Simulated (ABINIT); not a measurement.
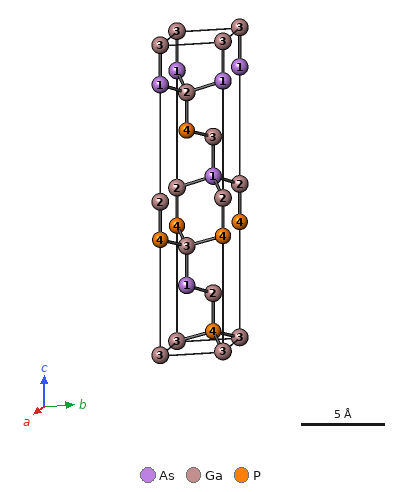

Figure 1. The structure as given in the input (ball-and-stick view of the cell 3 times as large as that of the calculation, set on its symmetry axes, seen slightly off an axis; atoms are numbered from 1 in the order of the input). An atom can appear more than once, as a periodic image. Near neighbours in the periodic cell (some may lie outside the picture): As has 4 Ga at 2.42 to 2.45 Å; Ga has 3 As at 2.42 Å and 1 P at 2.36 Å; Ga has 1 As at 2.45 Å and 3 P at 2.39 Å; P has 4 Ga at 2.36 to 2.39 Å.

**Oneshot calculation, with input and output: Ga2AsP (part 1 of 3)**

Ga2AsP (R3m, 4 atoms in the cell), computed with Kohn-Sham DFT of a periodic cell, LDA, HGH LDA, no spin polarisation (ABINIT 10.8.3).

The structure derives from a Materials Project entry. Some settings of this run were made unusual or wrong on purpose.

**Input**
```
# Datasets
ndtset 3

# Pseudopotentials
pp_dirpath "./"
pseudos "As.hgh, Ga.hgh, P.hgh"

# Structure
acell 12.8626595851 12.8626595851 12.8626595851
rprim
     0.2887053504     0.1666841118     0.9427967053
    -0.2887053504     0.1666841118     0.9427967053
     0.0000000000    -0.3333682235     0.9427967053
ntypat 3
znucl 33 31 15
natom 4
typat 1 2 2 3
xred
   0.8750665300   0.8750665300   0.8750665300
   0.4975089600   0.4975089600   0.4975089600
   0.0024443000   0.0024443000   0.0024443000
   0.3749802200   0.3749802200   0.3749802200

# Plane-wave basis
ecut 24.0

# k points
kptopt 1
ngkpt 5 5 5
nshiftk 1
shiftk 0.0 0.0 0.0
istwfk *1

# Exchange and correlation
ixc 7

# Bands and occupations
occopt 1

# SCF cycle
nstep 60
diemac 6.0

# Output
iomode 3
prteig 0
prtebands 0

# Dataset 1: ground state
nband1 8
tolvrs1 1.0e-12
prtden1 1
prtwf1 0

# Dataset 2: empty bands at fixed density
iscf2 -2
getden2 1
nband2 20
nbdbuf2 4
tolwfr2 1.0e-12
nstep2 120
prtden2 0

# Dataset 3: self-energy
optdriver3 4
getwfk3 2
nband3 16
ecutsigx3 24.0
ecutwfn3 24.0
symsigma3 1
gwcalctyp3 5
ixc_sigma3 40
getden3 1
fftgw3 01
gw_qprange3 2
```

Run as:
```bash
abinit run.abi > log 2>&1
```

**What the program printed**
```
.Version 10.8.3 of ABINIT
 DATASET    1 : space group R3 m (#160); Bravais hR (rhombohedral)
================================================================================
 Values of the parameters that define the memory need for DATASET  1.
     intxc =       0    ionmov =       0      iscf =       7    lmnmax =       6
     lnmax =       6     mgfft =      60  mpssoang =       3    mqgrid =    3001
     natom =       4  nloc_mem =       1    nspden =       1   nspinor =       1
    nsppol =       1      nsym =       6    n1xccc =       0    ntypat =       3
    occopt =       1   xclevel =       1
       mpw =        3277          nfft =      216000          nkpt =          19
================================================================================
================================================================================

 DATASET    2 : space group R3 m (#160); Bravais hR (rhombohedral)
================================================================================
 Values of the parameters that define the memory need for DATASET  2.
     intxc =       0    ionmov =       0      iscf =      -2    lmnmax =       6
     lnmax =       6     mgfft =      60  mpssoang =       3    mqgrid =    3001
     natom =       4  nloc_mem =       1    nspden =       1   nspinor =       1
    nsppol =       1      nsym =       6    n1xccc =       0    ntypat =       3
    occopt =       1   xclevel =       1
       mpw =        3277          nfft =      216000          nkpt =          19
================================================================================
================================================================================

 DATASET    3 : space group R3 m (#160); Bravais hR (rhombohedral)
================================================================================
 Values of the parameters that define the memory need for DATASET  3.
     intxc =       0    ionmov =       0      iscf =       7    lmnmax =       6
     lnmax =       6     mgfft =      60  mpssoang =       3    mqgrid =    3001
     natom =       4  nloc_mem =       1    nspden =       1   nspinor =       1
    nsppol =       1      nsym =       6    n1xccc =       0    ntypat =       3
    occopt =       1   xclevel =       0
       mpw =        3277          nfft =      216000          nkpt =          19
================================================================================
================================================================================

--------------------------------------------------------------------------------
------------- Echo of variables that govern the present computation ------------
--------------------------------------------------------------------------------
 -outvars: echo values of preprocessed input variables --------
            acell      1.2862659585E+01  1.2862659585E+01  1.2862659585E+01 Bohr
              amu      7.49215900E+01  6.97230000E+01  3.09737620E+01
           diemac      6.00000000E+00
             ecut      2.40000000E+01 Hartree
         ecutsigx1     0.00000000E+00 Hartree
         ecutsigx2     0.00000000E+00 Hartree
         ecutsigx3     2.40000000E+01 Hartree
          ecutwfn1     0.00000000E+00 Hartree
          ecutwfn2     0.00000000E+00 Hartree
          ecutwfn3     2.40000000E+01 Hartree
            fftgw1         21
            fftgw2         21
            fftgw3          1
           getden1          0
           getden2          1
           getden3          1
           getwfk1          0
           getwfk2          0
           getwfk3          2
        gwcalctyp1          0
        gwcalctyp2          0
        gwcalctyp3          5
       gw_qprange1          0
       gw_qprange2          0
       gw_qprange3          2
             iscf1          7
             iscf2         -2
             iscf3          7
              ixc           7
        ixc_sigma1          1
        ixc_sigma2          1
        ixc_sigma3         40
           jdtset        1    2    3
                       outvar_i_n : Printing only first  50 k-points.
         kptrlatt        5    0    0      0    5    0      0    0    5
          kptrlen      3.71351864E+01
            natom           4
            nband1          8
            nband2         20
            nband3         16
          nbandhf           8
           nbdbuf1          0
           nbdbuf2          4
           nbdbuf3          0
           ndtset           3
            ngfft          60      60      60
             nkpt          19
           nkpthf         125
          npwsigx1          0
          npwsigx2          0
          npwsigx3       3261
            nstep1         60
            nstep2        120
            nstep3         60
             nsym           6
           ntypat           3
        optdriver1          0
        optdriver2          0
        optdriver3          4
           prtden1          1
           prtden2          0
           prtden3          1
        prtebands           0
           prteig           0
            prtwf1          0
            prtwf2          1
            prtwf3          1
            rprim      2.8870535040E-01  1.6668411180E-01  9.4279670530E-01
                      -2.8870535040E-01  1.6668411180E-01  9.4279670530E-01
                       0.0000000000E+00 -3.3336822350E-01  9.4279670530E-01
          spgroup         160
           tolvrs1     1.00000000E-12
           tolvrs2     0.00000000E+00
           tolvrs3     0.00000000E+00
           tolwfr1     0.00000000E+00
           tolwfr2     1.00000000E-12
           tolwfr3     0.00000000E+00
            typat      1  2  2  3
          usefock1          0
          usefock2          0
          usefock3          1
           xangst      3.2737125872E-16  5.9562508880E-10  1.6846601101E+01
                      -1.2804315470E-17  3.3863573227E-10  9.5779403118E+00
                       7.8677466972E-20  1.6637441136E-12  4.7057161552E-02
                       1.2274459183E-17  2.5523509728E-10  7.2190421762E+00
            xcart      6.1864202048E-16  1.1255682916E-09  3.1835462233E+01
                      -2.4196649468E-17  6.3992879044E-10  1.8099684040E+01
                       1.4867886486E-19  3.1440207183E-12  8.8925147595E-02
                       2.3195366199E-17  4.8232443158E-10  1.3642012604E+01
             xred      8.7506653000E-01  8.7506653000E-01  8.7506653000E-01
                       4.9750896000E-01  4.9750896000E-01  4.9750896000E-01
                       2.4443000000E-03  2.4443000000E-03  2.4443000000E-03
                       3.7498022000E-01  3.7498022000E-01  3.7498022000E-01
            znucl       33.00000   31.00000   15.00000

================================================================================

 chkinp: Checking input parameters for consistency, jdtset=   1.

 chkinp: Checking input parameters for consistency, jdtset=   2.

 chkinp: Checking input parameters for consistency, jdtset=   3.

================================================================================
== DATASET  1 ==================================================================

--- !DatasetInfo
iteration_state: {dtset: 1, }
dimensions: {natom: 4, nkpt: 19, mband: 8, nsppol: 1, nspinor: 1, nspden: 1, mpw: 3277, }
cutoff_energies: {ecut:  24.0, pawecutdg:  -1.0, }
electrons: {nelect:   1.60000000E+01, charge:   0.00000000E+00, occopt:   1.00000000E+00, tsmear:   1.00000000E-02, }
meta: {optdriver: 0, ionmov: 0, optcell: 0, iscf: 7, paral_kgb: 0, }
...

 Exchange-correlation functional for the present dataset will be:
  LDA: Perdew-Wang 92 LSD fit to Ceperley-Alder data - ixc=7
  J.P.Perdew and Y.Wang, PRB 45, 13244 (1992)

 Real(R)+Recip(G) space primitive vectors, cartesian coordinates (Bohr,Bohr^-1):
 R(1)=  3.7135186  2.1440010 12.1268731  G(1)=  0.1346432  0.0777363  0.0274872
 R(2)= -3.7135186  2.1440010 12.1268731  G(2)= -0.1346432  0.0777363  0.0274872
 R(3)=  0.0000000 -4.2880020 12.1268731  G(3)=  0.0000000 -0.1554726  0.0274872
 Unit cell volume ucvol=  5.7930953E+02 bohr^3
 Angles (23,13,12)=  3.35609262E+01  3.35609262E+01  3.35609262E+01 degrees

 getcut: wavevector=  0.0000  0.0000  0.0000  ngfft=  60  60  60
         ecut(hartree)=     24.000   => boxcut(ratio)=   2.11519

--- Pseudopotential description ------------------------------------------------
- pspini: atom type   1  psp file is ./As.hgh
  33.00000   5.00000     10605                znucl, zion, pspdat
    3    1    2    0      2001   0.00000      pspcod,pspxc,lmax,lloc,mmax,r2well

 pspatm : COMMENT -
  the projectors are not normalized,
  so that the KB energies are not consistent with
  definition in PRB44, 8503 (1991).
  However, this does not influence the results obtained hereafter.

- pspini: atom type   2  psp file is ./Ga.hgh
  31.00000   3.00000     10605                znucl, zion, pspdat
    3    1    2    0      2001   0.00000      pspcod,pspxc,lmax,lloc,mmax,r2well

 pspatm : COMMENT -
  the projectors are not normalized,
  so that the KB energies are not consistent with
  definition in PRB44, 8503 (1991).
  However, this does not influence the results obtained hereafter.

- pspini: atom type   3  psp file is ./P.hgh
  15.00000   5.00000     10605                znucl, zion, pspdat
    3    1    1    0      2001   0.00000      pspcod,pspxc,lmax,lloc,mmax,r2well

 pspatm : COMMENT -
  the projectors are not normalized,
  so that the KB energies are not consistent with
  definition in PRB44, 8503 (1991).
  However, this does not influence the results obtained hereafter.

   2.84698725E+02                                ecore*ucvol(ha*bohr**3)
--------------------------------------------------------------------------------

================================================================================

--- !BeginCycle
iteration_state: {dtset: 1, }
solver: {iscf: 7, nstep: 60, nline: 4, wfoptalg: 0, }
tolerances: {tolvrs: 1.00E-12, }
...

     iter   Etot(hartree)      deltaE(h)  residm     vres2
 ETOT  1  -17.513464890914    -1.751E+01 3.038E-02 9.510E+02
 ETOT  2  -17.566483550530    -5.302E-02 1.661E-04 2.516E+02
 ETOT  3  -17.577876401461    -1.139E-02 2.079E-04 3.785E+00
 ETOT  4  -17.578005848680    -1.294E-04 9.175E-06 4.393E-01
 ETOT  5  -17.578018151204    -1.230E-05 7.281E-07 2.932E-03
 ETOT  6  -17.578018290418    -1.392E-07 2.028E-07 7.148E-05
 ETOT  7  -17.578018297771    -7.353E-09 1.885E-08 1.486E-06
 ETOT  8  -17.578018298463    -6.920E-10 5.295E-09 3.088E-07
 ETOT  9  -17.578018298577    -1.138E-10 5.190E-10 3.835E-09
 ETOT 10  -17.578018298594    -1.752E-11 1.489E-10 2.553E-10
 ETOT 11  -17.578018298597    -2.935E-12 1.454E-11 7.092E-11
 ETOT 12  -17.578018298598    -5.542E-13 4.235E-12 2.064E-13

 At SCF step   12       vres2   =  2.06E-13 < tolvrs=  1.00E-12 =>converged.

 Cartesian components of stress tensor (hartree/bohr^3)
  sigma(1 1)=  1.78196706E-04  sigma(3 2)= -3.62938079E-14
  sigma(2 2)=  1.78196706E-04  sigma(3 1)=  0.00000000E+00
  sigma(3 3)=  1.90298947E-04  sigma(2 1)=  0.00000000E+00

--- !ResultsGS
iteration_state: {dtset: 1, }
comment   : Summary of ground state results
lattice_vectors:
- [  3.7135186,   2.1440010,  12.1268731, ]
- [ -3.7135186,   2.1440010,  12.1268731, ]
- [  0.0000000,  -4.2880020,  12.1268731, ]
lattice_lengths: [  12.86266,   12.86266,   12.86266, ]
lattice_angles: [ 33.561,  33.561,  33.561, ] # degrees, (23, 13, 12)
lattice_volume:   5.7930953E+02
convergence: {deltae: -5.542E-13, res2:  2.064E-13, residm:  4.235E-12, diffor: null, }
etotal    :  -1.75780183E+01
entropy   :   0.00000000E+00
fermie    :   1.46830449E-01
cartesian_stress_tensor: # hartree/bohr^3
- [  1.78196706E-04,   0.00000000E+00,   0.00000000E+00, ]
- [  0.00000000E+00,   1.78196706E-04,  -3.62938079E-14, ]
- [  0.00000000E+00,  -3.62938079E-14,   1.90298947E-04, ]
pressure_GPa:  -5.3614E+00
xred      :
- [  8.7507E-01,   8.7507E-01,   8.7507E-01, As]
- [  4.9751E-01,   4.9751E-01,   4.9751E-01, Ga]
- [  2.4443E-03,   2.4443E-03,   2.4443E-03, Ga]
- [  3.7498E-01,   3.7498E-01,   3.7498E-01,  P]
cartesian_forces: # hartree/bohr
- [  9.47800507E-20,  -1.54377372E-19,  -8.41133490E-04, ]
- [ -8.11838547E-20,   2.67476725E-20,   7.02054204E-04, ]
- [  7.05567249E-20,  -1.55404078E-20,  -5.70848374E-04, ]
- [ -8.41529209E-20,   1.43170107E-19,   7.09927660E-04, ]
force_length_stats: {min:   5.70848374E-04, max:   8.41133490E-04, mean:   7.05990932E-04, }
...

 Integrated electronic density in atomic spheres:
```

Run time: the ABINIT run behind this (4 atoms in its input) took 4.6 min on one thread of AMD EPYC 7R32 (Zen 2). The host was shared with other jobs.
